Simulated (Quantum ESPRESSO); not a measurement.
## SnO2: band-structure run (part 1 of 4)

- system: SnO2 (P4₂/mnm, 6 atoms in the cell)
- method: Kohn-Sham DFT of a periodic cell, r2SCAN, SG15 PBE 1.2, no spin polarisation (Quantum ESPRESSO 7.5)

The structure derives from an entry of the Crystallography Open Database.

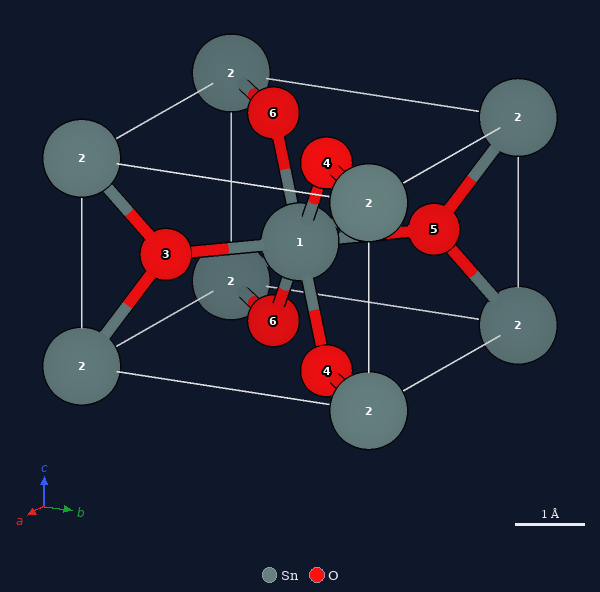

The structure as given in the input (ball-and-stick view of the cell of the calculation, seen at an oblique angle; atoms are numbered from 1 in the order of the input). Near neighbours in the crystal (not all of them lie inside the picture): Sn has 6 O at 2.05 to 2.06 Å; O has 3 Sn at 2.05 to 2.06 Å.

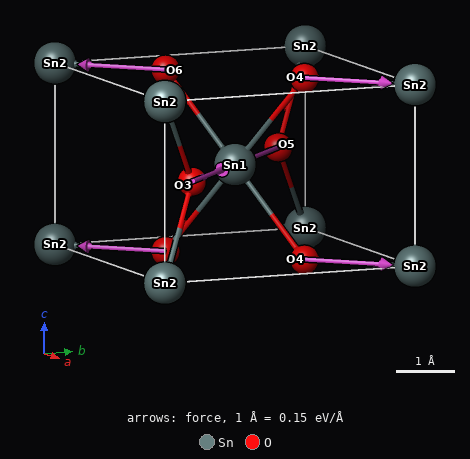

Forces on the atoms as pink arrows (ball-and-stick view of the cell of the calculation, seen slightly off an axis; atoms are numbered from 1 in the order of the input). The largest act on all 4 O atoms (0.25 eV/Å). The geometry is not a stationary point of this energy.

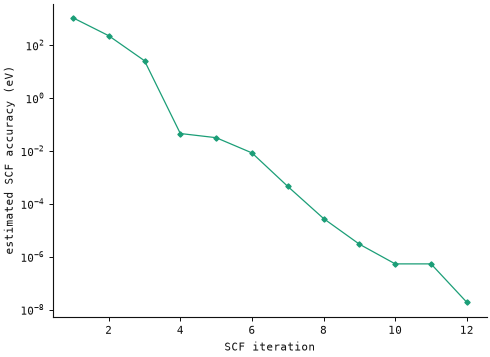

Convergence of the self-consistent field: estimated SCF accuracy against the iteration. The field takes 12 iterations in all.

The input and output of the run follow.

### The input
```
&CONTROL
  calculation = 'scf'
  prefix = 'pwscf'
  outdir = './tmp'
  pseudo_dir = './pseudo'
  tprnfor = .true.
  tstress = .true.
  disk_io = 'low'
/
&SYSTEM
  ibrav = 0
  celldm(1) = 8
  nat = 6
  ntyp = 2
  ecutwfc = 88
  nbnd = 36
  input_dft = 'r2scan'
  occupations = 'smearing'
  smearing = 'fd'
  degauss = 0.00367493
  nosym = .true.
/
&ELECTRONS
  conv_thr = 1d-08
  electron_maxstep = 120
  mixing_beta = 0.5
/
ATOMIC_SPECIES
Sn   118.7100 Sn_ONCV_PBE-1.2.upf
O     15.9990 O_ONCV_PBE-1.2.upf
CELL_PARAMETERS alat
  1.1191902973096   0.0000000000000   0.0000000000000
  0.0000000000000   1.1191902973096   0.0000000000000
  0.0000000000000   0.0000000000000   0.7527015370150
ATOMIC_POSITIONS crystal
Sn     0.5000000000    0.5000000000    0.5000000000
Sn     0.0000000000    0.0000000000    0.0000000000
O      0.8071000000    0.1929000000    0.5000000000
O      0.6929000000    0.6929000000    0.0000000000
O      0.1929000000    0.8071000000    0.5000000000
O      0.3071000000    0.3071000000    0.0000000000
K_POINTS automatic
5 5 7 0 0 0
```

### File bands.in
```
&CONTROL
  calculation = 'bands'
  prefix = 'pwscf'
  outdir = './tmp'
  pseudo_dir = './pseudo'
  disk_io = 'low'
  verbosity = 'high'
/
&SYSTEM
  ibrav = 0
  celldm(1) = 8
  nat = 6
  ntyp = 2
  ecutwfc = 88
  nbnd = 36
  input_dft = 'r2scan'
  occupations = 'smearing'
  smearing = 'fd'
  degauss = 0.00367493
  nosym = .true.
/
&ELECTRONS
  conv_thr = 1d-08
  electron_maxstep = 120
  mixing_beta = 0.5
  diago_full_acc = .true.
  startingwfc = 'random'
/
ATOMIC_SPECIES
Sn   118.7100 Sn_ONCV_PBE-1.2.upf
O     15.9990 O_ONCV_PBE-1.2.upf
CELL_PARAMETERS alat
  1.1191902973096   0.0000000000000   0.0000000000000
  0.0000000000000   1.1191902973096   0.0000000000000
  0.0000000000000   0.0000000000000   0.7527015370150
ATOMIC_POSITIONS crystal
Sn     0.5000000000    0.5000000000    0.5000000000
Sn     0.0000000000    0.0000000000    0.0000000000
O      0.8071000000    0.1929000000    0.5000000000
O      0.6929000000    0.6929000000    0.0000000000
O      0.1929000000    0.8071000000    0.5000000000
O      0.3071000000    0.3071000000    0.0000000000
K_POINTS crystal
60
 0.0000000000  0.0000000000  0.0000000000 1
 0.0000000000  0.1250000000  0.0000000000 1
 0.0000000000  0.2500000000  0.0000000000 1
 0.0000000000  0.3750000000  0.0000000000 1
 0.0000000000  0.5000000000  0.0000000000 1
 0.1250000000  0.5000000000  0.0000000000 1
 0.2500000000  0.5000000000  0.0000000000 1
 0.3750000000  0.5000000000  0.0000000000 1
 0.5000000000  0.5000000000  0.0000000000 1
 0.4285714286  0.4285714286  0.0000000000 1
 0.3571428571  0.3571428571  0.0000000000 1
 0.2857142857  0.2857142857  0.0000000000 1
 0.2142857143  0.2142857143  0.0000000000 1
 0.1428571429  0.1428571429  0.0000000000 1
 0.0714285714  0.0714285714  0.0000000000 1
 0.0000000000  0.0000000000  0.0000000000 1
 0.0000000000  0.0000000000  0.0714285714 1
 0.0000000000  0.0000000000  0.1428571429 1
 0.0000000000  0.0000000000  0.2142857143 1
 0.0000000000  0.0000000000  0.2857142857 1
 0.0000000000  0.0000000000  0.3571428571 1
 0.0000000000  0.0000000000  0.4285714286 1
 0.0000000000  0.0000000000  0.5000000000 1
 0.0000000000  0.1000000000  0.5000000000 1
 0.0000000000  0.2000000000  0.5000000000 1
 0.0000000000  0.3000000000  0.5000000000 1
 0.0000000000  0.4000000000  0.5000000000 1
 0.0000000000  0.5000000000  0.5000000000 1
 0.1000000000  0.5000000000  0.5000000000 1
 0.2000000000  0.5000000000  0.5000000000 1
 0.3000000000  0.5000000000  0.5000000000 1
 0.4000000000  0.5000000000  0.5000000000 1
 0.5000000000  0.5000000000  0.5000000000 1
 0.4375000000  0.4375000000  0.5000000000 1
 0.3750000000  0.3750000000  0.5000000000 1
 0.3125000000  0.3125000000  0.5000000000 1
 0.2500000000  0.2500000000  0.5000000000 1
 0.1875000000  0.1875000000  0.5000000000 1
 0.1250000000  0.1250000000  0.5000000000 1
 0.0625000000  0.0625000000  0.5000000000 1
 0.0000000000  0.0000000000  0.5000000000 1
 0.0000000000  0.5000000000  0.0000000000 1
 0.0000000000  0.5000000000  0.0555555556 1
 0.0000000000  0.5000000000  0.1111111111 1
 0.0000000000  0.5000000000  0.1666666667 1
 0.0000000000  0.5000000000  0.2222222222 1
 0.0000000000  0.5000000000  0.2777777778 1
 0.0000000000  0.5000000000  0.3333333333 1
 0.0000000000  0.5000000000  0.3888888889 1
 0.0000000000  0.5000000000  0.4444444444 1
 0.0000000000  0.5000000000  0.5000000000 1
 0.5000000000  0.5000000000  0.0000000000 1
 0.5000000000  0.5000000000  0.0625000000 1
 0.5000000000  0.5000000000  0.1250000000 1
 0.5000000000  0.5000000000  0.1875000000 1
 0.5000000000  0.5000000000  0.2500000000 1
 0.5000000000  0.5000000000  0.3125000000 1
 0.5000000000  0.5000000000  0.3750000000 1
 0.5000000000  0.5000000000  0.4375000000 1
 0.5000000000  0.5000000000  0.5000000000 1
```

Command:
```bash
OMP_NUM_THREADS=1 mpirun -n 4 pw.x -nk 2 -in pw.in > pw.out
OMP_NUM_THREADS=1 mpirun -n 4 pw.x -nk 4 -in bands.in > bands.out
```

### Output
```
This program is part of the open-source Quantum ESPRESSO suite
     for quantum simulation of materials; please cite
         "P. Giannozzi et al., J. Phys.:Condens. Matter 21 395502 (2009);
         "P. Giannozzi et al., J. Phys.:Condens. Matter 29 465901 (2017);
         "P. Giannozzi et al., J. Chem. Phys. 152 154105 (2020);
          URL
     in publications or presentations arising from this work. More details at

     IMPORTANT: XC functional enforced from input :
     Exchange-correlation= R2SCAN
                           (   0   0   0   0   0 497 498)
     Any further DFT definition will be discarded
     Please, verify this is what you really want

     K-points division:     npool     =       2
     Subspace diagonalization in iterative solution of the eigenvalue problem:
     a serial algorithm will be used

     --------------------
     sticks:   dense  smooth     PW     G-vecs:    dense   smooth      PW
     Min        1120    1120    320                26908    26908    4033
     Max        1121    1121    321                26911    26911    4034
     Sum        2241    2241    641                53819    53819    8067

     Using Slab Decomposition

     bravais-lattice index     =            0
     lattice parameter (alat)  =       8.0000  a.u.
     unit-cell volume          =     482.7259 (a.u.)^3
     number of atoms/cell      =            6
     number of atomic types    =            2
     number of electrons       =        52.00
     number of Kohn-Sham states=           36
     kinetic-energy cutoff     =      88.0000  Ry
     charge density cutoff     =     352.0000  Ry
     scf convergence threshold =      1.0E-08
     mixing beta               =       0.5000
     number of iterations used =            8  plain     mixing
     Exchange-correlation= R2SCAN
                           (   0   0   0   0   0 497 498)

     celldm(1)=   8.000000  celldm(2)=   0.000000  celldm(3)=   0.000000
     celldm(4)=   0.000000  celldm(5)=   0.000000  celldm(6)=   0.000000

     crystal axes: (cart. coord. in units of alat)
               a(1) = (   1.119190   0.000000   0.000000 )
               a(2) = (   0.000000   1.119190   0.000000 )
               a(3) = (   0.000000   0.000000   0.752702 )

     reciprocal axes: (cart. coord. in units 2 pi/alat)
               b(1) = (  0.893503  0.000000  0.000000 )
               b(2) = (  0.000000  0.893503  0.000000 )
               b(3) = (  0.000000  0.000000  1.328548 )

     PseudoPot. # 1 for Sn read from file:
     Sn_ONCV_PBE-1.2.upf
     Pseudo is Norm-conserving, Zval = 14.0
     Generated using ONCVPSP code by D. R. Hamann
     Using radial grid of  602 points,  6 beta functions with:
                l(1) =   0
                l(2) =   0
                l(3) =   1
                l(4) =   1
                l(5) =   2
                l(6) =   2

     PseudoPot. # 2 for O  read from file:
     O_ONCV_PBE-1.2.upf
     Pseudo is Norm-conserving, Zval =  6.0
     Generated using ONCVPSP code by D. R. Hamann
     Using radial grid of  602 points,  4 beta functions with:
                l(1) =   0
                l(2) =   0
                l(3) =   1
                l(4) =   1

     atomic species   valence    mass     pseudopotential
     Sn               14.00   118.71000     Sn( 1.00)
     O                 6.00    15.99900     O ( 1.00)

     No symmetry found

   Cartesian axes

     site n.     atom                  positions (alat units)
         1        Sn     tau(   1) = (   0.5595951   0.5595951   0.3763508  )
         2        Sn     tau(   2) = (   0.0000000   0.0000000   0.0000000  )
         3        O      tau(   3) = (   0.9032985   0.2158918   0.3763508  )
         4        O      tau(   4) = (   0.7754870   0.7754870   0.0000000  )
         5        O      tau(   5) = (   0.2158918   0.9032985   0.3763508  )
         6        O      tau(   6) = (   0.3437033   0.3437033   0.0000000  )

     number of k points=    88  Fermi-Dirac smearing, width (Ry)=  0.0037
                       cart. coord. in units 2pi/alat
        k(    1) = (   0.0000000   0.0000000   0.0000000), wk =   0.0114286
        k(    2) = (   0.0000000   0.0000000   0.1897925), wk =   0.0228571
        k(    3) = (   0.0000000   0.0000000   0.3795851), wk =   0.0228571
        k(    4) = (   0.0000000   0.0000000   0.5693776), wk =   0.0228571
        k(    5) = (   0.0000000   0.1787006   0.0000000), wk =   0.0228571
        k(    6) = (   0.0000000   0.1787006   0.1897925), wk =   0.0228571
        k(    7) = (   0.0000000   0.1787006   0.3795851), wk =   0.0228571
        k(    8) = (   0.0000000   0.1787006   0.5693776), wk =   0.0228571
        k(    9) = (   0.0000000   0.1787006  -0.5693776), wk =   0.0228571
        k(   10) = (   0.0000000   0.1787006  -0.3795851), wk =   0.0228571
        k(   11) = (   0.0000000   0.1787006  -0.1897925), wk =   0.0228571
        k(   12) = (   0.0000000   0.3574012   0.0000000), wk =   0.0228571
        k(   13) = (   0.0000000   0.3574012   0.1897925), wk =   0.0228571
        k(   14) = (   0.0000000   0.3574012   0.3795851), wk =   0.0228571
        k(   15) = (   0.0000000   0.3574012   0.5693776), wk =   0.0228571
        k(   16) = (   0.0000000   0.3574012  -0.5693776), wk =   0.0228571
        k(   17) = (   0.0000000   0.3574012  -0.3795851), wk =   0.0228571
        k(   18) = (   0.0000000   0.3574012  -0.1897925), wk =   0.0228571
        k(   19) = (   0.1787006   0.0000000   0.0000000), wk =   0.0228571
        k(   20) = (   0.1787006   0.0000000   0.1897925), wk =   0.0228571
        k(   21) = (   0.1787006   0.0000000   0.3795851), wk =   0.0228571
        k(   22) = (   0.1787006   0.0000000   0.5693776), wk =   0.0228571
        k(   23) = (   0.1787006   0.0000000  -0.5693776), wk =   0.0228571
        k(   24) = (   0.1787006   0.0000000  -0.3795851), wk =   0.0228571
        k(   25) = (   0.1787006   0.0000000  -0.1897925), wk =   0.0228571
        k(   26) = (   0.1787006   0.1787006   0.0000000), wk =   0.0228571
        k(   27) = (   0.1787006   0.1787006   0.1897925), wk =   0.0228571
        k(   28) = (   0.1787006   0.1787006   0.3795851), wk =   0.0228571
        k(   29) = (   0.1787006   0.1787006   0.5693776), wk =   0.0228571
        k(   30) = (   0.1787006   0.1787006  -0.5693776), wk =   0.0228571
        k(   31) = (   0.1787006   0.1787006  -0.3795851), wk =   0.0228571
        k(   32) = (   0.1787006   0.1787006  -0.1897925), wk =   0.0228571
        k(   33) = (   0.1787006   0.3574012   0.0000000), wk =   0.0228571
        k(   34) = (   0.1787006   0.3574012   0.1897925), wk =   0.0228571
        k(   35) = (   0.1787006   0.3574012   0.3795851), wk =   0.0228571
        k(   36) = (   0.1787006   0.3574012   0.5693776), wk =   0.0228571
        k(   37) = (   0.1787006   0.3574012  -0.5693776), wk =   0.0228571
        k(   38) = (   0.1787006   0.3574012  -0.3795851), wk =   0.0228571
        k(   39) = (   0.1787006   0.3574012  -0.1897925), wk =   0.0228571
        k(   40) = (   0.1787006  -0.3574012   0.0000000), wk =   0.0228571
        k(   41) = (   0.1787006  -0.3574012   0.1897925), wk =   0.0228571
        k(   42) = (   0.1787006  -0.3574012   0.3795851), wk =   0.0228571
        k(   43) = (   0.1787006  -0.3574012   0.5693776), wk =   0.0228571
        k(   44) = (   0.1787006  -0.3574012  -0.5693776), wk =   0.0228571
        k(   45) = (   0.1787006  -0.3574012  -0.3795851), wk =   0.0228571
        k(   46) = (   0.1787006  -0.3574012  -0.1897925), wk =   0.0228571
        k(   47) = (   0.1787006  -0.1787006   0.0000000), wk =   0.0228571
        k(   48) = (   0.1787006  -0.1787006   0.1897925), wk =   0.0228571
        k(   49) = (   0.1787006  -0.1787006   0.3795851), wk =   0.0228571
        k(   50) = (   0.1787006  -0.1787006   0.5693776), wk =   0.0228571
        k(   51) = (   0.1787006  -0.1787006  -0.5693776), wk =   0.0228571
        k(   52) = (   0.1787006  -0.1787006  -0.3795851), wk =   0.0228571
        k(   53) = (   0.1787006  -0.1787006  -0.1897925), wk =   0.0228571
        k(   54) = (   0.3574012   0.0000000   0.0000000), wk =   0.0228571
        k(   55) = (   0.3574012   0.0000000   0.1897925), wk =   0.0228571
        k(   56) = (   0.3574012   0.0000000   0.3795851), wk =   0.0228571
        k(   57) = (   0.3574012   0.0000000   0.5693776), wk =   0.0228571
        k(   58) = (   0.3574012   0.0000000  -0.5693776), wk =   0.0228571
        k(   59) = (   0.3574012   0.0000000  -0.3795851), wk =   0.0228571
        k(   60) = (   0.3574012   0.0000000  -0.1897925), wk =   0.0228571
        k(   61) = (   0.3574012   0.1787006   0.0000000), wk =   0.0228571
        k(   62) = (   0.3574012   0.1787006   0.1897925), wk =   0.0228571
        k(   63) = (   0.3574012   0.1787006   0.3795851), wk =   0.0228571
        k(   64) = (   0.3574012   0.1787006   0.5693776), wk =   0.0228571
        k(   65) = (   0.3574012   0.1787006  -0.5693776), wk =   0.0228571
        k(   66) = (   0.3574012   0.1787006  -0.3795851), wk =   0.0228571
        k(   67) = (   0.3574012   0.1787006  -0.1897925), wk =   0.0228571
        k(   68) = (   0.3574012   0.3574012   0.0000000), wk =   0.0228571
        k(   69) = (   0.3574012   0.3574012   0.1897925), wk =   0.0228571
        k(   70) = (   0.3574012   0.3574012   0.3795851), wk =   0.0228571
        k(   71) = (   0.3574012   0.3574012   0.5693776), wk =   0.0228571
        k(   72) = (   0.3574012   0.3574012  -0.5693776), wk =   0.0228571
        k(   73) = (   0.3574012   0.3574012  -0.3795851), wk =   0.0228571
        k(   74) = (   0.3574012   0.3574012  -0.1897925), wk =   0.0228571
        k(   75) = (   0.3574012  -0.3574012   0.0000000), wk =   0.0228571
        k(   76) = (   0.3574012  -0.3574012   0.1897925), wk =   0.0228571
        k(   77) = (   0.3574012  -0.3574012   0.3795851), wk =   0.0228571
        k(   78) = (   0.3574012  -0.3574012   0.5693776), wk =   0.0228571
        k(   79) = (   0.3574012  -0.3574012  -0.5693776), wk =   0.0228571
        k(   80) = (   0.3574012  -0.3574012  -0.3795851), wk =   0.0228571
        k(   81) = (   0.3574012  -0.3574012  -0.1897925), wk =   0.0228571
        k(   82) = (   0.3574012  -0.1787006   0.0000000), wk =   0.0228571
        k(   83) = (   0.3574012  -0.1787006   0.1897925), wk =   0.0228571
        k(   84) = (   0.3574012  -0.1787006   0.3795851), wk =   0.0228571
        k(   85) = (   0.3574012  -0.1787006   0.5693776), wk =   0.0228571
        k(   86) = (   0.3574012  -0.1787006  -0.5693776), wk =   0.0228571
        k(   87) = (   0.3574012  -0.1787006  -0.3795851), wk =   0.0228571
        k(   88) = (   0.3574012  -0.1787006  -0.1897925), wk =   0.0228571

     Dense  grid:    53819 G-vectors     FFT dimensions: (  54,  54,  36)

     WARNING: libxc functional with ID  497 depends
      on external parameters: check the user_guide of
      QE if you need to modify them or to check their
      default values.

     WARNING: libxc functional with ID  498 depends
      on external parameters: check the user_guide of
      QE if you need to modify them or to check their
      default values.

     Initial potential from superposition of free atoms

     starting charge      51.8229, renormalised to      52.0000
     Starting wfcs are random

     Self-consistent Calculation

     iteration #  1     ecut=    88.00 Ry     beta= 0.50
     Davidson diagonalization with overlap
     ethr =  1.00E-02,  avg # of iterations =  9.9

     total energy              =    -367.14589642 Ry
     estimated scf accuracy    <      84.42707949 Ry

     iteration #  2     ecut=    88.00 Ry     beta= 0.50
     Davidson diagonalization with overlap
     ethr =  1.00E-02,  avg # of iterations =  1.0

     total energy              =    -367.71804998 Ry
     estimated scf accuracy    <      16.58532859 Ry

     iteration #  3     ecut=    88.00 Ry     beta= 0.50
     Davidson diagonalization with overlap
     ethr =  1.00E-02,  avg # of iterations =  1.0

     total energy              =    -367.76882887 Ry
     estimated scf accuracy    <       1.89712106 Ry

     iteration #  4     ecut=    88.00 Ry     beta= 0.50
     Davidson diagonalization with overlap
     ethr =  3.65E-03,  avg # of iterations =  1.0

     total energy              =    -367.78120340 Ry
     estimated scf accuracy    <       0.00340581 Ry

     iteration #  5     ecut=    88.00 Ry     beta= 0.50
     Davidson diagonalization with overlap
     ethr =  6.55E-06,  avg # of iterations =  5.7

     total energy              =    -367.78155789 Ry
     estimated scf accuracy    <       0.00238672 Ry

     iteration #  6     ecut=    88.00 Ry     beta= 0.50
     Davidson diagonalization with overlap
     ethr =  4.59E-06,  avg # of iterations =  1.0

     total energy              =    -367.78156279 Ry
     estimated scf accuracy    <       0.00062539 Ry

     iteration #  7     ecut=    88.00 Ry     beta= 0.50
     Davidson diagonalization with overlap
     ethr =  1.20E-06,  avg # of iterations =  1.0

     total energy              =    -367.78156702 Ry
     estimated scf accuracy    <       0.00003360 Ry

     iteration #  8     ecut=    88.00 Ry     beta= 0.50
     Davidson diagonalization with overlap
     ethr =  6.46E-08,  avg # of iterations =  1.0

     total energy              =    -367.78156778 Ry
     estimated scf accuracy    <       0.00000209 Ry

     iteration #  9     ecut=    88.00 Ry     beta= 0.50
     Davidson diagonalization with overlap
     ethr =  4.01E-09,  avg # of iterations =  1.0

     total energy              =    -367.78156780 Ry
     estimated scf accuracy    <       0.00000022 Ry
```

Cost: the r2SCAN band structure behind this (6 atoms in its input) needed 9.3 min of wall time on 4 MPI ranks of Arm Neoverse V1. The host was shared with other jobs, which can slow a run.
